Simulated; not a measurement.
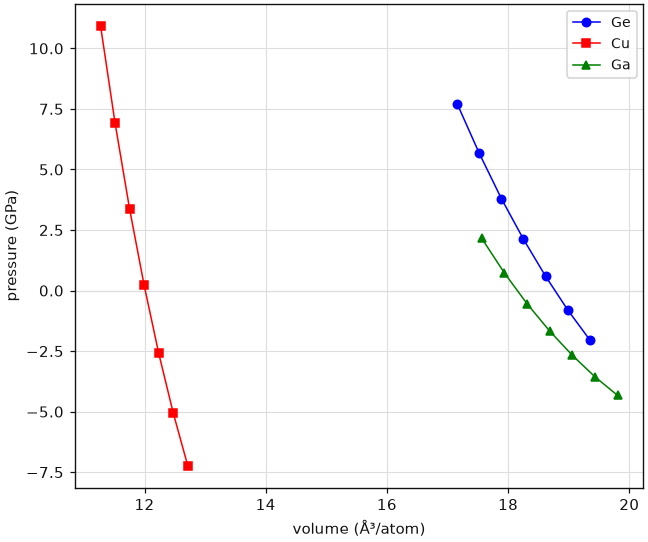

Plotted: pressure against volume, with one curve for each element, for Cu, Ga and Ge (all in space group Cmcm (No. 63)).

Method: plane-wave DFT, no spin polarisation; energies at scaled volumes of the given cell, shape and fractions fixed, counted from the fit's minimum, third-order Birch-Murnaghan fit. Level: r2SCAN.

- occupations: Fermi–Dirac
- smearing width: 0.05 eV
- potentials: built-in PAW
- wave cutoff: 500 eV
- density cutoff: 2000 eV

Settings that differ: Ge: k mesh 10×10×6; Cu: k mesh 11×11×11; Ga: k mesh 10×10×8.

Q: Order the curves by fitted equilibrium volume, smallest first.

A: Cu 12.012, Ga 18.147, Ge 18.770 Å³/atom.

Q: Order the curves by fitted bulk modulus, smallest first.

A: Ga 61.3, Ge 71.7, Cu 147.1 GPa.

Limits of the calculation: shape and atomic fractions are frozen while scaling, which makes layered, chain and framework solids too stiff.

The computed values:

Ge:
```tsv
volume (Å³/atom)	pressure (GPa)
17.16	7.72
17.52	5.67
17.89	3.80
18.25	2.12
18.62	0.59
18.98	-0.80
19.35	-2.04
```

Cu:
```tsv
volume (Å³/atom)	pressure (GPa)
11.27	10.94
11.51	6.92
11.75	3.37
11.99	0.22
12.23	-2.58
12.47	-5.05
12.71	-7.23
```

Ga:
```tsv
volume (Å³/atom)	pressure (GPa)
17.56	2.16
17.94	0.73
18.31	-0.54
18.68	-1.67
19.06	-2.67
19.43	-3.56
19.81	-4.33
```

Run times: 3 timed runs behind this (r2SCAN equation of state; inputs of 2 atoms) needed 41 to 78 s of wall time each, on 1 to 2 threads of Intel Xeon at 2.3 GHz or Intel Xeon at 2.7 GHz. The hosts were shared, so the times are rough. The program was a development build.
